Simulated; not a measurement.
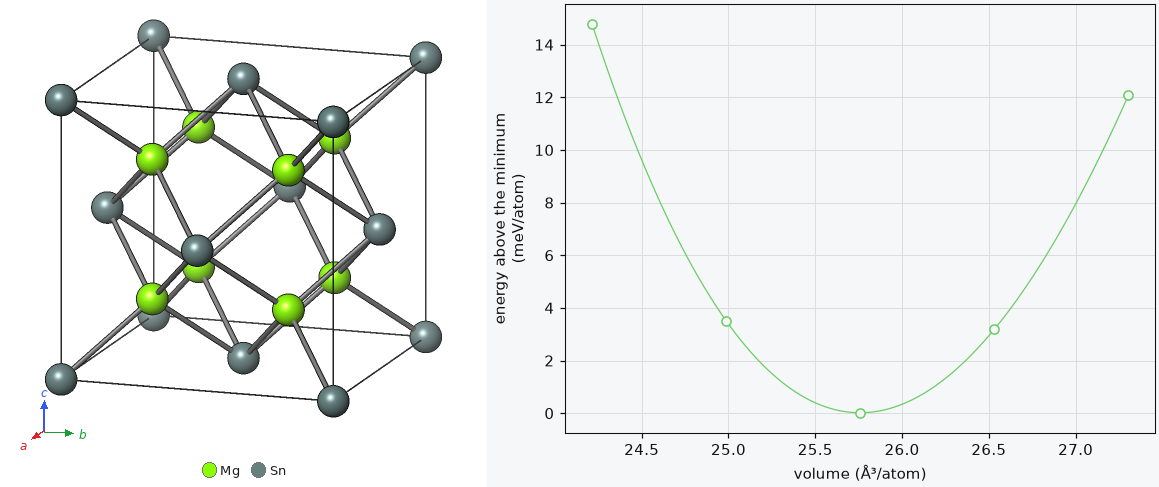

The figure shows the energy above the minimum against volume for Mg₂Sn, space group Fm-3m (No. 225). The conventional cell is drawn beside the plot.

Starting cell:
```cif
data_structure
_symmetry_space_group_name_H-M 'P 1'
_symmetry_Int_Tables_number 1
_cell_length_a 4.7810
_cell_length_b 4.7810
_cell_length_c 4.7810
_cell_angle_alpha 60.000
_cell_angle_beta 60.000
_cell_angle_gamma 60.000
_cell_volume 77.28
loop_
_atom_site_label
_atom_site_type_symbol
_atom_site_fract_x
_atom_site_fract_y
_atom_site_fract_z
_atom_site_occupancy
Mg1 Mg 0.25000 0.25000 0.25000 1
Mg2 Mg 0.75000 0.75000 0.75000 1
Sn1 Sn 0.00000 0.00000 0.00000 1
```

Computed with an electronic-structure code: third-order Birch-Murnaghan fit to density functional energies at scaled volumes of the given relaxed cell, shape and atoms relaxed at each volume (as far as symmetry leaves them free); energies count from the fitted minimum; plane waves with PAW datasets, Γ-centred k mesh. Level: r2SCAN, no spin polarisation.

wave cutoff 500 eV; k mesh 10×10×10; occupations Gaussian; smearing width 0.01 eV.

From this curve and the settings, what does the calculation give for the pressure and gap on the k mesh at the same points?

The pressure falls from 3.23 GPa at volume 24.213 Å³/atom to −2.38 GPa at 27.304 Å³/atom, and changes sign near 25.76 Å³/atom. The gap on the k mesh stays open and runs from 0.308 eV at volume 24.213 Å³/atom to 0.095 eV at 27.304 Å³/atom.

```tsv
volume (Å³/atom)	pressure (GPa)	gap on the k mesh (eV)
24.213	3.23	0.308
24.986	1.49	0.251
25.759	0.00	0.197
26.532	-1.28	0.145
27.304	-2.38	0.095
```

Keep in mind: a crossing between the sampled k points may be missed.

Wall times with 3 atoms in the input, where recorded: r2SCAN single point (4 runs), 6.5 to 8.2 s each; r2SCAN cell relaxation, 24 s. They ran on one thread of Intel Xeon Platinum 8375C (Ice Lake). Launch command: `dft run input.yaml --threads 1 --pin off --max-ram 2560MiB --backend cpu --events-out ev --progress --plain --runs-dir out`. Each time covers all that its run computed. The hosts were shared, so the times are rough. The program was a development build.
